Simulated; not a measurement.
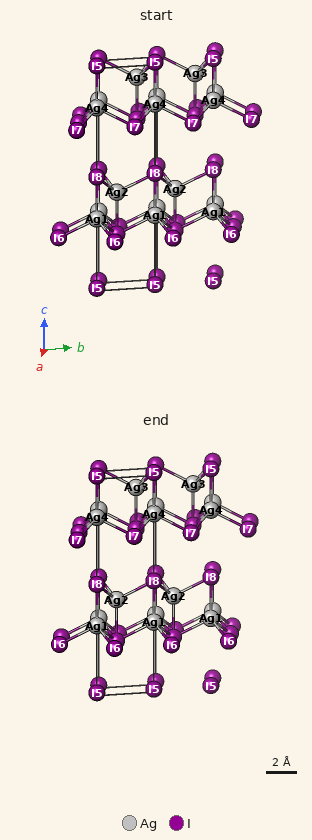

The structure of crystalline AgI (built on the database structure type) before (top) and after (bottom) a relaxation, at one scale.

Style: ball-and-stick. Shown: the cell of the calculation, repeated 1 × 2 × 1 with one cell outlined, from a free direction.

These are results of DFT, PBEsol, plane waves, PAW, not measurements.

Input file:
```yaml
crystal:
  lattice:
    - [4.5062758301, 0.0, 0.0]
    - [-2.253137915, 3.9025493453, 0.0]
    - [0.0, 0.0, 15.26236861]
  atoms:
    - { symbol: Ag, position: [0.0, 0.0, 0.32347407] }
    - { symbol: Ag, position: [0.66666667, 0.33333333, 0.42647086] }
    - { symbol: Ag, position: [0.33333333, 0.66666667, 0.92647086] }
    - { symbol: Ag, position: [0.0, 0.0, 0.82347407] }
    - { symbol: I, position: [0.0, 0.0, 0.01163992] }
    - { symbol: I, position: [0.66666667, 0.33333333, 0.23841515] }
    - { symbol: I, position: [0.33333333, 0.66666667, 0.73841515] }
    - { symbol: I, position: [0.0, 0.0, 0.51163992] }
kpoints:
  mp_grid: { grid: [6, 6, 2] }
hamiltonian:
  xc: pbesol
scf:
  occupations: { method: fermi_dirac, width: 0.03 }
relax:
  f_tol: 0.01
  cell: {}
  max_steps: 120
```

Command:
```bash
dft run input.yaml --threads 2 --pin off --max-ram 29491MiB --backend cpu --events-out ev --progress --plain --runs-dir out
```

What changed between the two?

The energy falls by 87.5 meV per cell of the calculation in 4 accepted moves (5 points after the start). The largest force component goes from 0.32 to 0.0039 eV/Å. The pressure goes from −1.81 to 0.00 GPa. The SCF was repeated once at an unchanged geometry on a basis and grid sized afresh for the cell, which shifted the energy by 3.4 meV per cell of the calculation at most. The largest moves relative to the cell, 0.032 Å, are those of I6 and I7. I7 goes along −c. Largest moves by element: I 0.032 Å, Ag 0.003 Å. The drawn cell changes as follows: a = b 4.506 → 4.411 Å (−2.1 %), c 15.262 → 14.867 Å (−2.6 %); the volume changes by −6.7 %. Near-neighbour distances that change, for instance: Ag1–I6 2.908 → 2.858 Å, Ag1–I8 2.872 → 2.829 Å. The space group stays P6_3mc (No. 186). The run took 60 s on 2 threads of AMD EPYC 7R13 Processor (Zen 3), on a shared host, peak memory 0.73 GiB.
